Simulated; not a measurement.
Geometry relaxation of Ti3O5 (part 1 of 3)

The run: geometry relaxation of Ti3O5 (C2/c, 16 atoms in the cell). Method and program: DFT PBEsol, scalar-relativistic, plane waves, PAW, no spin polarisation.

The structure derives from an entry of the Crystallography Open Database. It belongs to a series of runs on one base structure; here: volume × 1.10, shape and atoms relaxed. Figures and captions count atoms from 1; the log counts them from 0 in places.

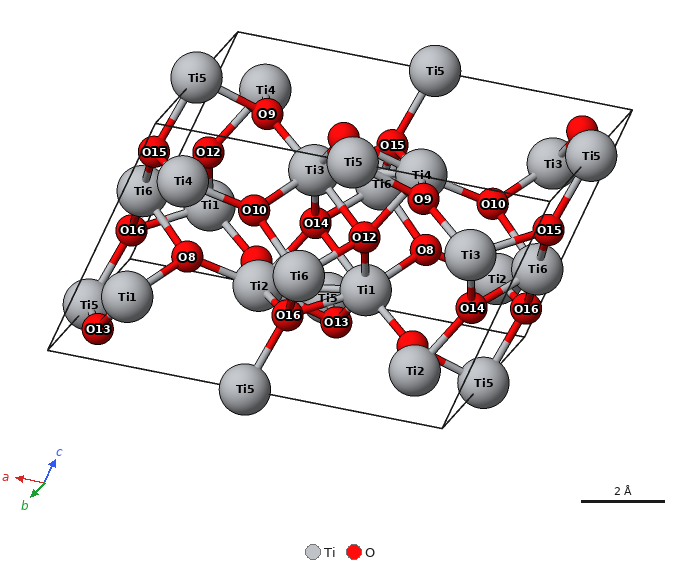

**Figure 1.** The structure as given in the input (ball-and-stick view of the cell 2 times as large as that of the calculation, set on its symmetry axes, seen at an oblique angle; atoms are numbered from 1 in the order of the input). An atom can appear more than once, as a periodic image.

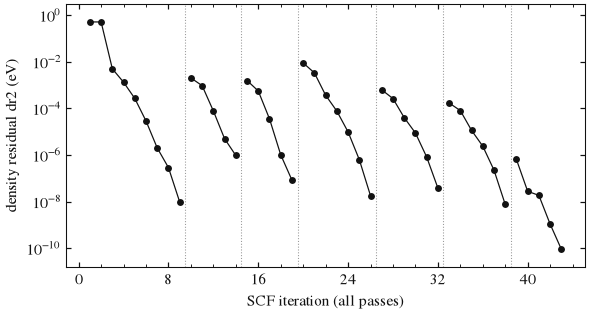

**Figure 2.** Convergence of the self-consistent field: density residual dr2 against the SCF iteration. The dotted lines part the SCF passes of the relaxation: geometry steps, rejected trials and re-solves on a re-selected basis. The 7 passes take 5 to 9 iterations each, 43 in all.

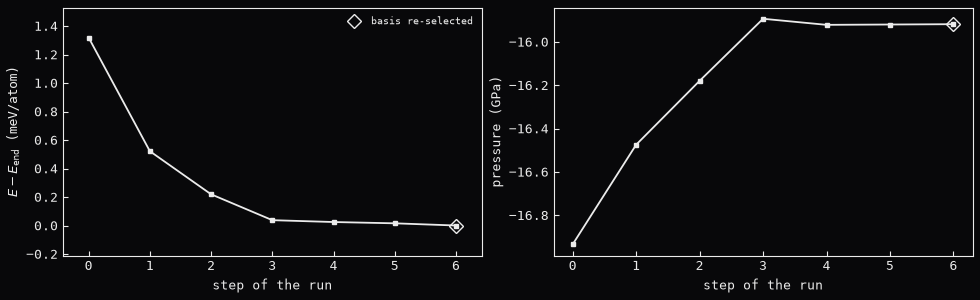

**Figure 3.** Progress of the relaxation, step by step (the first geometry is step 0 here and step 1 in the log).

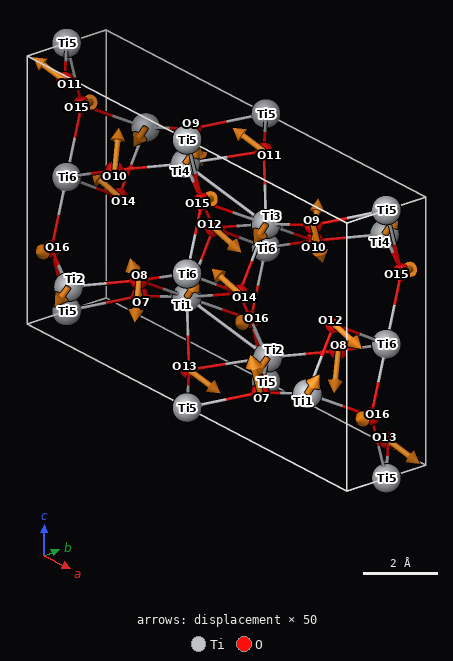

**Figure 4.** The starting structure with the displacements (without the part carried along by the change of the cell) as orange arrows, magnified 50 times (ball-and-stick view of the cell 2 times as large as that of the calculation, set on its symmetry axes, seen slightly off an axis). The largest moves relative to the cell, 0.025 Å, are those of O7, O8, O9 and O10. Largest moves by element: O 0.025 Å, Ti 0.015 Å. The drawn cell changes at constant volume: a 10.419 → 10.424 Å (+0.1 %), b 5.153 → 5.149 Å (−0.1 %), c 7.410 → 7.435 Å (+0.3 %), β 112.6° → 113.0°. Among the contacts that change: Ti1–O14 2.179 → 2.146 Å, Ti1–O13 2.100 → 2.131 Å, Ti1–O12 2.042 → 2.024 Å, Ti5–O15 2.097 → 2.111 Å. The space group stays C2/c (No. 15). After 5 geometry steps the energy has fallen by 1.3 meV per atom. Largest force component: 0.21 eV/Å at the start, 0.0017 eV/Å at the end. Pressure: −16.93 GPa at the start and −15.92 GPa at the end. A last SCF at the same geometry on a re-selected plane-wave basis shifts the energy by next to nothing (0.0 meV per atom). (Atoms are counted from 1 in the order of the input.)

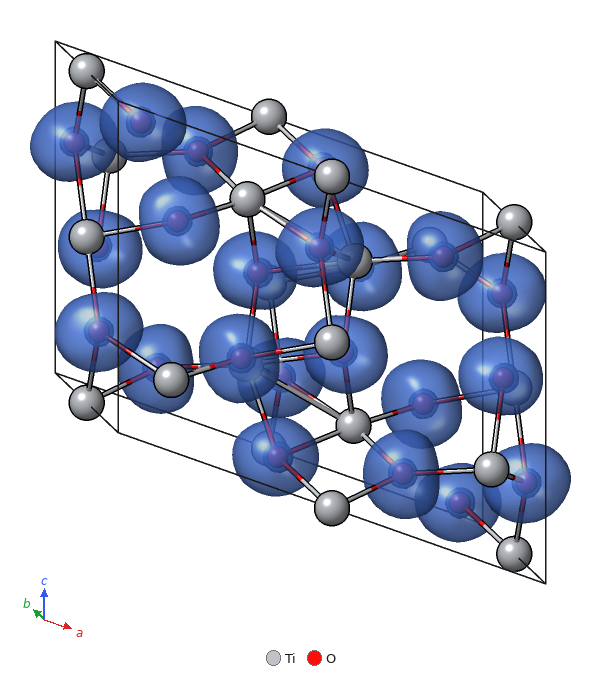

**Figure 5.** Isosurface of the ELF at 0.65 (blue), seen slightly off an axis. Core shells and regions of very low density are left out. Sticks mark near contacts. The outline is the cell set on symmetry axes. Values along some short contacts: Ti–O (1.94 Å): the ELF is about 0.20 at the midpoint; a polar contact without a shared pair, in a metal. Ti–Ti (2.87 Å): the ELF is about 0.15 at the midpoint; no localised pair between them. The fields are those of the smooth PAW valence density.

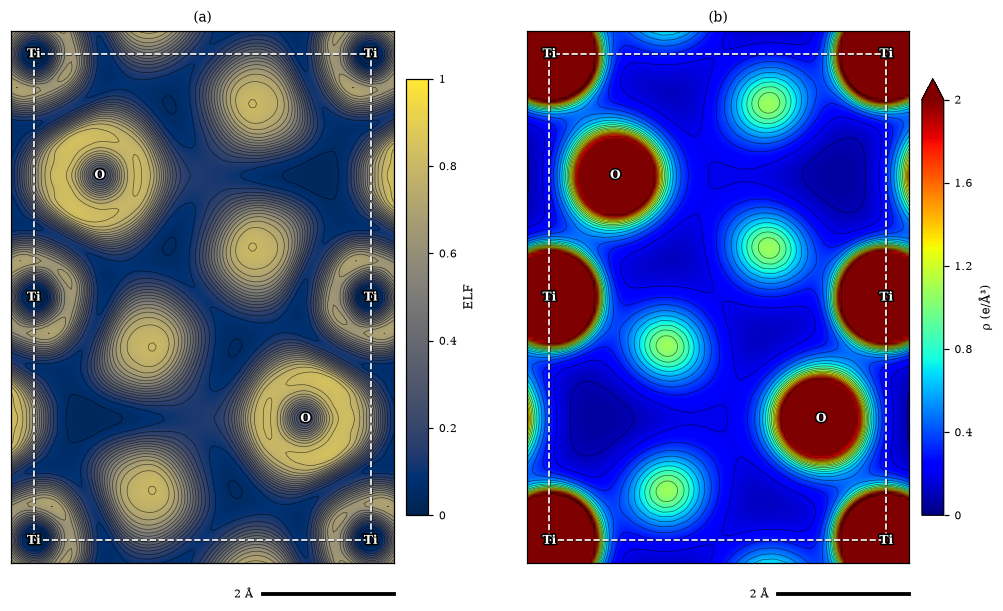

**Figure 6.** (a) ELF; (b) valence electron density on the (100) plane of the conventional cell. The section cuts through Ti and O sites. Ti–O (2.11 Å): ρ is about 0.47 e/Å³ halfway; the ELF is about 0.15 at the midpoint; no shared pair; the contact is polar. Ti–O (2.11 Å): the density is about 0.47 e/Å³ at the midpoint; the ELF is about 0.15 at the midpoint; a polar contact without a shared pair, in a metal. Away from the nuclei the density in this plane falls to 0.06 e/Å³ at its lowest. The strong features right at Ti lie inside the PAW spheres (semicore, d or f shells) and say nothing about bonding.

The input that produced these results follows, with the program's output.

**Input**
```yaml
crystal:
  lattice:
    - [5.2093163822, -2.5765703361, -0.026983035]
    - [5.2093163822, 2.5765703361, -0.026983035]
    - [-2.8104885578, 0.0, 6.8562312657]
  atoms:
    - { symbol: Ti, position: [0.8630627046, 0.8840742426, 0.283773668] }
    - { symbol: Ti, position: [0.1159257574, 0.1369372954, 0.216226332] }
    - { symbol: Ti, position: [0.1369372954, 0.1159257574, 0.716226332] }
    - { symbol: Ti, position: [0.8840742426, 0.8630627046, 0.783773668] }
    - { symbol: Ti, position: [0.5, 0.5, 0.0] }
    - { symbol: Ti, position: [0.5, 0.5, 0.5] }
    - { symbol: O, position: [0.5308909029, 0.848393697, 0.1591097431] }
    - { symbol: O, position: [0.151606303, 0.4691090971, 0.3408902569] }
    - { symbol: O, position: [0.4691090971, 0.151606303, 0.8408902569] }
    - { symbol: O, position: [0.848393697, 0.5308909029, 0.6591097431] }
    - { symbol: O, position: [0.9227157511, 0.2344308302, 0.9415973901] }
    - { symbol: O, position: [0.7655691698, 0.0772842489, 0.5584026099] }
    - { symbol: O, position: [0.0772842489, 0.7655691698, 0.0584026099] }
    - { symbol: O, position: [0.2344308302, 0.9227157511, 0.4415973901] }
    - { symbol: O, position: [0.3092875498, 0.6907124502, 0.75] }
    - { symbol: O, position: [0.6907124502, 0.3092875498, 0.25] }
basis:
  ecutwfc: 420
kpoints:
  mp_grid: { grid: [8, 8, 6] }
hamiltonian:
  xc: pbesol
scf:
  occupations: { method: gaussian, width: 0.1 }
output:
  forces: true
  stress: true
  eigenvalues: true
  write_density: true
  write_potential: true
  elf: true
  volumetric_format: npy
relax:
  adjacent_minimum: "off"
  f_tol: 0.01
  max_steps: 30
  cell: { stress_tol: 0.1, fix: [volume] }
```

Launched with:
```bash
dft run input.yaml --threads 4 --pin off --max-ram 10240MiB --backend cpu --events-out ev --progress --plain --runs-dir out
```

**What the program printed**
```
Engine: dft, x86_64-unknown-linux-gnu
Pseudopotentials: kind: paw
Pseudopotential: Ti, paw, valence charge 12, recommended cutoff 420 eV (normal), Ti.paw
Pseudopotential: O, paw, valence charge 6, recommended cutoff 420 eV (normal), O.paw
Functional definition: PBEsol
  exchange = pbesol_x
  correlation = pbesol_c
Crystal: 16 atoms, lattice volume = 183.660 Å³
Basis set: ecut = 420 eV, 3609 PW (Γ), exchange–correlation on 80×80×100 points (8 copies of the dense FFT grid, shifted against one another)
Bands: 82, of which v1, the nominal top of the filled ones, is band 66 counted from 1 (65 counted from 0)
Symmetry: 4 space group operations
Space group: C2/c (ITA 15), of the structure as read, at distance tolerance 5.7e-5 Å
k-points: 114 of 384
Non-local potential: Ti, projectors of the file, l = 0: 3, l = 1: 2, l = 2: 3, l = 3: 1
Non-local potential: O, projectors of the file, l = 0: 2, l = 1: 2, l = 2: 1
PAW form: soft (Blöchl's): semilocal exchange-correlation on the pseudo side does not see the compensation charge
PAW frozen core: Ti, regenerated for the run's functional, and the local potential with it (the file was generated under x = pbe(κ = 0.804, μ = 0.2195149727645171), c = pbe(β = 0.06672455060314922))
PAW frozen core: O, regenerated for the run's functional, and the local potential with it (the file was generated under x = pbe(κ = 0.804, μ = 0.2195149727645171), c = pbe(β = 0.06672455060314922))
PAW one-centre angular grid: Ti, 590 points (default); XC on 64 Gauss nodes
PAW one-centre angular grid: O, 110 points (default); XC on 64 Gauss nodes
Initial density: superposition of atomic densities (neutral atoms: chi_scale 0, normalization atom), corrected by the library's trained network
Initial wavefunctions: pseudopotential atomic-orbital guess
Functional: x = pbesol(κ = 0.804, μ = 0.12345679012345678), c = pbesol(β = 0.046)
SCF iter   1: F=—  HF=-20474.148993 eV  |F-HF|=—  |Δ(HF+E_count)|=         —  Δρ=1.93e-2  dr2=5.06e-1  ethr=1.77e-3  ⟨swp⟩=4.1  Hψ=35034  notcnv=0
preconditioner: auto → LDOS  [metal: Δε(μ)=0.001 eV  Ē_g=9.225 eV  σ=0.100 eV  W_gap=0.01  n_scr=52 (ndim 8)  ℏωp=25.1 eV  f_vac=0.051  D(μ)=10.71/eV (n_scr^D=98)  β→1.0]
SCF iter   2: F=—  HF=-20474.139129 eV  |F-HF|=—  |Δ(HF+E_count)|=   9.86e-3  Δρ=1.97e-2  dr2=5.04e-1  ethr=3.83e-4  ⟨swp⟩=2.0  Hψ=17018  notcnv=0  defer=424
SCF iter   3: F=—  HF=-20474.018210 eV  |F-HF|=—  |Δ(HF+E_count)|=   1.21e-1  Δρ=1.58e-3  dr2=4.93e-3  ethr=3.82e-4  ⟨swp⟩=2.0  Hψ=15115  notcnv=0  defer=424
SCF iter   4: F=—  HF=-20474.018035 eV  |F-HF|=—  |Δ(HF+E_count)|=   1.75e-4  Δρ=7.48e-4  dr2=1.31e-3  ethr=3.74e-6  ⟨swp⟩=2.0  Hψ=14596  notcnv=0  defer=394
SCF iter   5: F=—  HF=-20474.017943 eV  |F-HF|=—  |Δ(HF+E_count)|=   9.25e-5  Δρ=3.23e-4  dr2=2.64e-4  ethr=9.91e-7  ⟨swp⟩=2.0  Hψ=12175  notcnv=0  defer=394
SCF iter   6: F=—  HF=-20474.017924 eV  |F-HF|=—  |Δ(HF+E_count)|=   1.86e-5  Δρ=1.07e-4  dr2=2.85e-5  ethr=2.00e-7  ⟨swp⟩=2.0  Hψ=12561  notcnv=0  defer=394
SCF iter   7: F=—  HF=-20474.018082 eV  |F-HF|=—  |Δ(HF+E_count)|=   1.58e-4  Δρ=2.85e-5  dr2=1.98e-6  ethr=2.16e-8  ⟨swp⟩=1.8  Hψ=9189  notcnv=0  defer=394
SCF iter   8: F=—  HF=-20474.018082 eV  |F-HF|=—  |Δ(HF+E_count)|=   2.49e-8  Δρ=1.18e-5  dr2=2.84e-7  ethr=1.50e-9  ⟨swp⟩=2.0  Hψ=12623  notcnv=0  defer=394
SCF iter   9: F=-20474.018082 eV  HF=-20474.018082 eV  |F-HF|=4.25e-9  |Δ(HF+E_count)|=   6.91e-9  Δρ=2.65e-6  dr2=9.54e-9  ethr=7.58e-11  ⟨swp⟩=14.3  Hψ=60197  notcnv=0
SCF 1 converged in 9 iterations: F = -20474.018082 eV  dr2 = 9.54e-9
  greatest PAW one-centre occupation: 0.999 electrons in one spin orbital (limit 2), on the Ti atom at site 3 (counted from 0), in its partial waves of l = 0
relax step   1: F+E_penalty+E_count = -20474.01808242 eV  Δ(F+E_penalty+E_count) = +0.000e0 eV  max|allowed force component| = 2.086e-1 eV/Å  Δτ_max = 0.0000 Å  P = -16.934 GPa  Ω = 183.660 Å³  fix = [volume]  reactions: volume -16.934 GPa  (9 SCF iters, dr2 threshold 1.00e-7 eV, accepted)
Initial density: handed on by an earlier stage of this run
Initial wavefunctions: those handed on with the density
iter 1 solved again at ethr=1.49e-6 eV; its pass at ethr=3.10e-3 eV (dr2=1.97e-3 eV) is discarded
SCF iter   1: F=—  HF=-20474.030995 eV  |F-HF|=—  |Δ(HF+E_count)|=         —  Δρ=1.54e-3  dr2=2.00e-3  ethr=1.49e-6  ⟨swp⟩=2.8  Hψ=43107  notcnv=0
preconditioner: auto → LDOS  [metal: Δε(μ)=0.004 eV  Ē_g=9.316 eV  σ=0.100 eV  W_gap=0.02  n_scr=52 (ndim 8)  ℏωp=25.1 eV  f_vac=0.048  D(μ)=12.17/eV (n_scr^D=120)  β→1.0]
SCF iter   2: F=—  HF=-20474.030911 eV  |F-HF|=—  |Δ(HF+E_count)|=   8.42e-5  Δρ=8.37e-4  dr2=9.32e-4  ethr=1.49e-6  ⟨swp⟩=2.0  Hψ=16133  notcnv=0
SCF iter   3: F=—  HF=-20474.030854 eV  |F-HF|=—  |Δ(HF+E_count)|=   5.75e-5  Δρ=2.31e-4  dr2=7.68e-5  ethr=7.06e-7  ⟨swp⟩=2.0  Hψ=13953  notcnv=0
SCF iter   4: F=—  HF=-20474.030841 eV  |F-HF|=—  |Δ(HF+E_count)|=   1.22e-5  Δρ=5.98e-5  dr2=4.94e-6  ethr=5.82e-8  ⟨swp⟩=2.0  Hψ=13379  notcnv=0
SCF iter   5: F=-20474.030840 eV  HF=-20474.030841 eV  |F-HF|=7.35e-7  |Δ(HF+E_count)|=   5.57e-7  Δρ=1.87e-5  dr2=9.45e-7  ethr=1.21e-9  ⟨swp⟩=11.8  Hψ=68245  notcnv=0
SCF 2 converged in 5 iterations: F = -20474.030840 eV  dr2 = 9.45e-7
relax step   2: F+E_penalty+E_count = -20474.03084006 eV  Δ(F+E_penalty+E_count) = -1.276e-2 eV  max|allowed force component| = 9.085e-2 eV/Å  Δτ_max = 0.0161 Å  P = -16.475 GPa  Ω = 183.660 Å³  energy of the carried Pulay correction = -5.235e-16 eV  fix = [volume]  reactions: volume -16.475 GPa  (5 SCF iters, dr2 threshold 1.60e-6 eV, accepted)
Basis set: ecut = 420 eV, 3599 PW (Γ), exchange–correlation on 80×80×100 points (8 copies of the dense FFT grid, shifted against one another)
iter 1 solved again at ethr=1.14e-6 eV; its pass at ethr=3.10e-3 eV (dr2=1.51e-3 eV) is discarded
```

The PBEsol fixed-volume relaxation behind this (16 atoms in its input) took 2.7 min of wall time on 4 threads of virtual AMD Turin (Zen 5), with a peak memory of 1.6 GiB. The host was shared, so the time is rough. The program was a development build.
